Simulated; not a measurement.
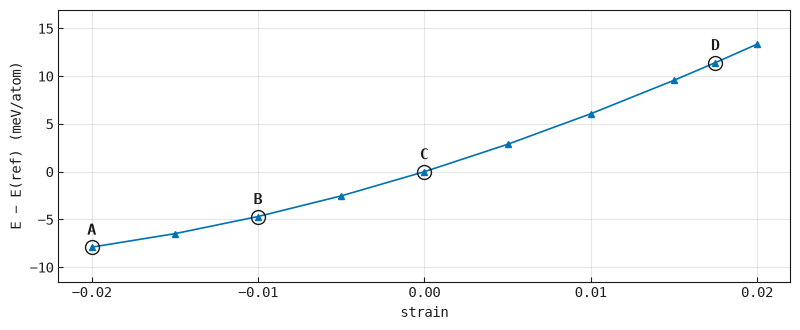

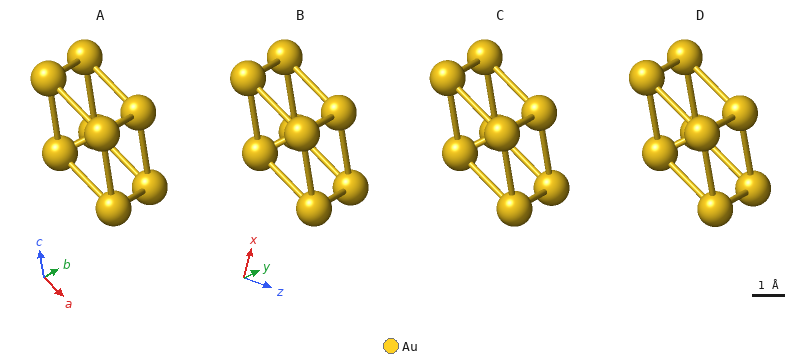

A scan of a crystal of Au (Im-3m): the cell is strained along z alone, with the atoms kept at their fractional coordinates. x, y and z are the Cartesian axes of the input. The lettered frames are marked on the plot. Style: ball-and-stick. Shown: the cell of the calculation, slightly off an axis.

These are results of an electronic-structure code, DFT r2SCAN, scalar-relativistic, plane waves, PAW, not measurements. Set-up: plane-wave cutoff 500 eV; k-point mesh 20 × 20 × 20; occupations gaussian; smearing width 0.15 eV; no spin polarisation. Energies (free energies at the smearing named) are counted from the cell as listed in its source, which wasn't relaxed.

Question: Read off the main features of the energy profile.

Answer: Of the computed points the lowest is at the strain −0.02, −7.9 meV/atom. The energy is still falling at the end of the range, so the minimum along this coordinate lies there or beyond. The end points stand at −7.9 meV/atom (−0.02) and 13.3 meV/atom (0.02). The unrelaxed reference is under a pressure of −4.7 GPa, which tilts the curve. The distortion takes the space group from Im-3m to I4/mmm. At the strain −0.02 the cell of the drawing goes a 2.870 → 2.851 Å, b 2.870 → 2.851 Å, c 2.870 → 2.851 Å, α 109.5° → 108.9°, β 109.5° → 108.9°, γ 109.5° → 110.6°.

Cost: 10 of the runs behind this (r2SCAN single point) needed 13 to 25 s of wall time each (median 14 s), on one thread of Intel Xeon at 2.5 GHz (Skylake/Cascade Lake) or Intel Xeon at 2.7 GHz. Launch command: `dft run input.yaml --threads 1 --pin off --max-ram 2560MiB --backend cpu --events-out ev --progress --plain --runs-dir out`. The hosts were shared, and the program was a development build.
